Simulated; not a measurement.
Read the following structure.

```
Y Pd
1.0
     4.09992    0.00000    0.00000
     0.00000    4.09992    0.00000
     0.00000    0.00000    4.09992
Y Pd
1 3
Direct
  0.00000 0.00000 0.00000
  0.50000 0.50000 0.00000
  0.50000 0.00000 0.50000
  0.00000 0.50000 0.50000
```

> Summarise the structure in words.

The compound is YPd$_{3}$. It takes space group Pm-3m (No. 221) on a primitive cubic lattice. The structure type is Cu₃Au (L1₂) type. The cell comprises 1 formula unit: 1 Y, 3 Pd. Y is coordinated by twelve Pd in a cuboctahedral arrangement at 2.90 Å. Pd is coordinated by eight Pd and four Y in a cuboctahedral arrangement (2.90 Å to Pd, 2.90 Å to Y). The bonds build a three-dimensional framework.

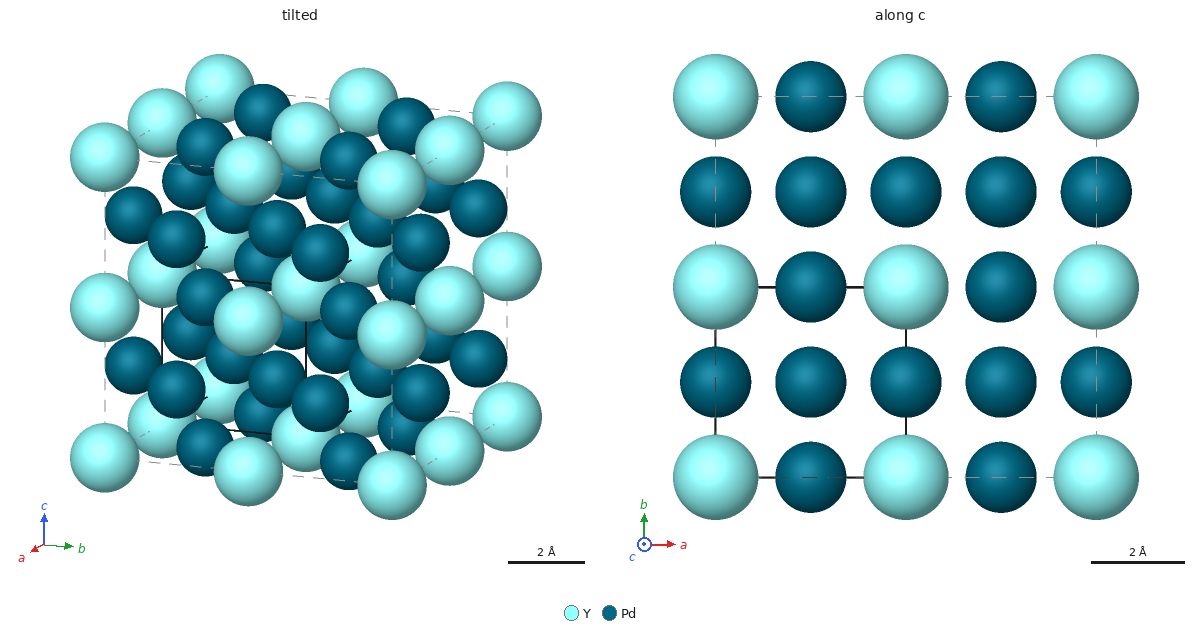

A spheres-only rendering, viewed slightly off an axis and along the c axis. Solid lines give the conventional unit cell, repeated here 2×2×2 times. Colours: yttrium light teal, palladium blue.

Its origin is a structure listed in the Materials Project. Earlier steps of the study may have refined or changed the cell and positions. It was the input of a calculation with the program.

At this level of theory the cell isn't at rest (stretched, at -4 GPa), so its distances can differ from those at equilibrium, the more so the softer the solid.

Timing: the run behind this (4 atoms in its input) took 1.8 min (wall time) on one thread of Arm Neoverse V2, with a peak memory of 0.66 GiB. Command: `dft run input.yaml --threads 1 --pin off --max-ram 4096MiB --backend cpu --events-out ev --progress --plain --runs-dir out`. The host was shared, so the time is rough. The program was a development build.
